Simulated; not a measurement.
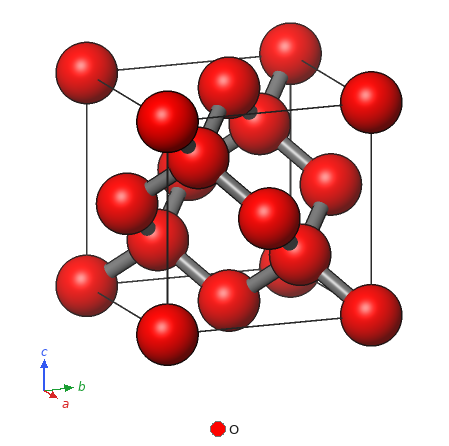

The crystal in a ball-and-stick representation, seen slightly off an axis. Atoms at the boundary of the conventional unit cell (the box) are drawn once for each face, edge or corner they touch.

Size of the cell: a = 2.74 Å, b = 2.74 Å, c = 2.74 Å, α = 90.00°, β = 90.00°, γ = 90.00°.

The composition is O.

Question: Which of the Bravais lattices applies?

Answer: Face-centred cubic.

Question: State the space group and its number.

Answer: Fd-3m (No. 227), with O on 8a.

Question: Name the structure type.

Answer: Diamond.

Question: What is the coordination of O?

Answer: Each O has four O in a tetrahedral arrangement at about 1.2 Å.

Question: What extended units do the bonds make?

Answer: The bonds build a three-dimensional framework.

It goes back to a structure listed in the Materials Project. Earlier steps of the study may have refined or changed the cell and positions. It was the input of a calculation with the program.

At this level of theory the cell isn't at rest (compressed, at 2239 GPa), so its distances can differ from those at equilibrium, the more so the softer the solid.

The r2SCAN+D4 single point behind this (2 atoms in its input) took 4.6 s (wall time) on one thread (processor not recorded). Launch command: `dft run input.yaml --threads 1 --pin off --max-ram 1331MiB --backend cpu --events-out ev --progress --plain --runs-dir out`. The program was a development build.
